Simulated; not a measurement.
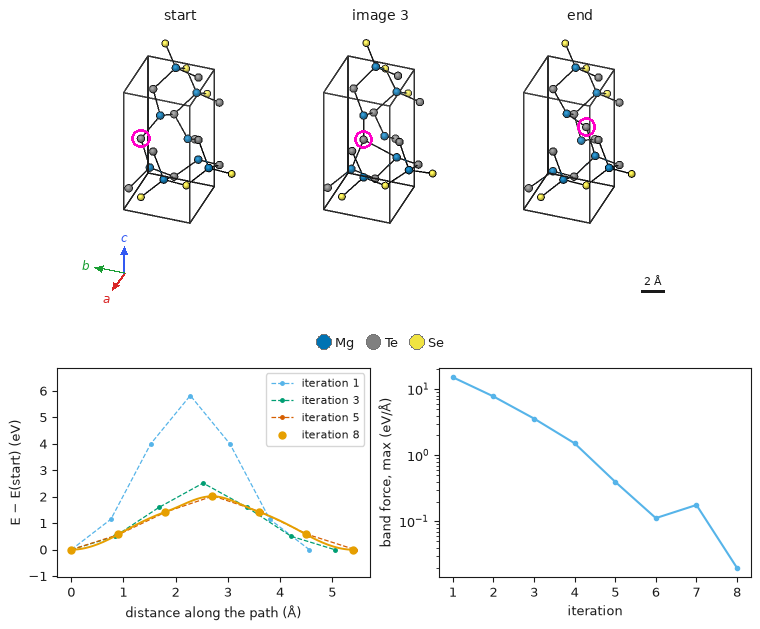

A nudged-elastic-band calculation for a defect cell of composition Mg₈Te₅Se₂ (cell charge +2) with a Te vacancy (15 atoms in the cell). Images are numbered from 0 (start) to 6 (end). The plot follows the band through its iterations. The picture is a ball-and-stick view of the simulation cell (origin moved), seen from a free direction. The moving atom is ringed, with any periodic copies. Bonds to atoms that aren't drawn are left out.

Theory: DFT PBE, scalar-relativistic, plane waves, PAW.

The input:
```yaml
crystal:
  lattice:
    - [4.5199912499, -4.5199912499, 0.0]
    - [-4.5199912499, -4.5199912499, 0.0]
    - [0.0, 0.0, -12.6990859125]
  atoms:
    - { symbol: Mg, position: [0.7517314548, 0.2482685452, 0.3993865035] }
    - { symbol: Mg, position: [0.2482685452, 0.7517314548, 0.3993865035] }
    - { symbol: Mg, position: [0.2482685452, 0.2482685452, 0.6006134965] }
    - { symbol: Mg, position: [0.7517314548, 0.7517314548, 0.6006134965] }
    - { symbol: Mg, position: [0.7135417188, 0.2864582812, 0.8445773651] }
    - { symbol: Mg, position: [0.2864582812, 0.7135417188, 0.8445773651] }
    - { symbol: Mg, position: [0.7135417188, 0.7135417188, 0.1554226349] }
    - { symbol: Mg, position: [0.2864582812, 0.2864582812, 0.1554226349] }
    - { symbol: Te, position: [0.5, 0.0, 0.7329811218] }
    - { symbol: Te, position: [0.0, 0.5, 0.7329811218] }
    - { symbol: Te, position: [0.5, 0.5, 0.0] }
    - { symbol: Te, position: [0.5, 0.0, 0.2670188782] }
    - { symbol: Te, position: [0.0, 0.5, 0.2670188782] }
    - { symbol: Se, position: [0.5, 0.5, 0.5] }
    - { symbol: Se, position: [0.0, 1.0, 0.5] }
total_charge: 2
basis:
  ecutwfc: 420
kpoints:
  mp_grid: { grid: [4, 4, 2] }
hamiltonian:
  xc: pbe
scf:
  occupations: { method: gaussian, width: 0.05 }
output:
  forces: true
neb:
  images: 5
  f_tol: 0.05
  max_iterations: 60
  order_check: false
  final_atoms:
    - { symbol: Mg, position: [0.7482685439, 0.2517314561, 0.3993865076] }
    - { symbol: Mg, position: [0.2517314561, 0.7482685439, 0.3993865076] }
    - { symbol: Mg, position: [0.2517314561, 0.2517314561, 0.6006134924] }
    - { symbol: Mg, position: [0.7482685439, 0.7482685439, 0.6006134924] }
    - { symbol: Mg, position: [0.7864582803, 0.2135417197, 0.844577366] }
    - { symbol: Mg, position: [0.2135417197, 0.7864582803, 0.844577366] }
    - { symbol: Mg, position: [0.7864582803, 0.7864582803, 0.155422634] }
    - { symbol: Mg, position: [0.2135417197, 0.2135417197, 0.155422634] }
    - { symbol: Te, position: [0.5, 0.0, 0.7329811203] }
    - { symbol: Te, position: [0.0, 0.5, 0.7329811203] }
    - { symbol: Te, position: [0.0, 0.0, 0.0] }
    - { symbol: Te, position: [0.5, 0.0, 0.2670188797] }
    - { symbol: Te, position: [0.0, 0.5, 0.2670188797] }
    - { symbol: Se, position: [0.5, 0.5, 0.5] }
    - { symbol: Se, position: [0.0, 1.0, 0.5] }
  climbing: false
```

Launched with:
```bash
dft run input.yaml --threads 4 --pin off --max-ram 9216MiB --backend cpu --events-out ev --progress --plain --runs-dir out
```

> How did the profile develop, and is the result final?

The run is converged, with reservations. The band converged in 8 iterations. The largest component of the band force went from 15 to 0.02 eV/Å. No image climbed, so unless symmetry puts the highest image on the saddle point, the true maximum along this path can be higher. The first iteration put the highest image at 5.83 eV. The two ends have the same energy, and the highest point, image 3, lies 2.02 eV above the start.

Limits of the set-up: the periodic images lie only 6.4 Å apart, so the values are limited by the cell's size; the cell is charged, on a uniform background, and energies carry no finite-size correction.

The run took 20 min on 4 threads of Arm Neoverse V2, with other jobs on the host, peak memory 4.2 GiB.
